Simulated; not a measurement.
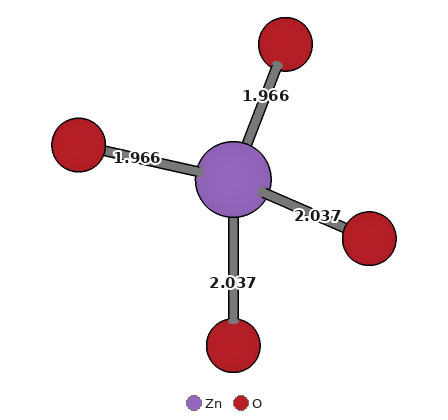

The surroundings of site Zn1 (at 0.182, 0.182, 0.500) in ZnO in space group P4_2/mnm, with bond lengths in Å.

The cell is taken from the geometry relaxed with DFT PBE, scalar-relativistic, plane waves, PAW.

```
CELL_PARAMETERS angstrom
5.60847 0.00000 0.00000
0.00000 5.60847 0.00000
0.00000 0.00000 3.27912
ATOMIC_POSITIONS crystal
Zn 0.18168 0.18168 0.50000
Zn 0.81832 0.81832 0.50000
Zn 0.68168 0.31832 0.00000
Zn 0.31832 0.68168 0.00000
O 0.81843 0.18157 0.50000
O 0.18157 0.81843 0.50000
O 0.68157 0.68157 0.00000
O 0.31843 0.31843 0.00000
```

Bond valence s = exp((R0 − d)/b), R0 fitted to published crystal structures with b = 0.37 Å; R0 in Å: Zn2+–O 1.689.

> Calculate the bond-valence sum of Zn1 from the bonds drawn.

2 × 0.473 + 2 × 0.390 = 1.73 v.u., against a formal valence of 2: underbonded (bonds long for this ion) by 0.27.

> And over the whole structure?

| site | x, y, z | formal valence | bond-valence sum | difference |
| --- | --- | --- | --- | --- |
| Zn1 | 0.182, 0.182, 0.500 | +2 | 1.76 | -0.24 |
| O1 | 0.818, 0.182, 0.500 | −2 | 1.76 | -0.24 |

These sums include all anions within 5 Å. The global instability index (root mean square of the differences over all atoms) is 0.24 v.u.: above 0.2, which by the usual rule of thumb marks a strained structure, or a parameter that doesn't suit the bond. Cells relaxed with PBE tend to have slightly long bonds, which would lower such sums; a cell held at other lengths needn't follow.

Run time: a run of the PBE cell relaxation behind this (8 atoms in its input) needed 50 s of wall time on 2 threads of Arm Neoverse V2, with a peak memory of 0.49 GiB. The command was `dft run input.yaml --threads 2 --pin off --max-ram 5120MiB --backend cpu --events-out ev --progress --plain --runs-dir out`. The host was shared, and the program was a development build.
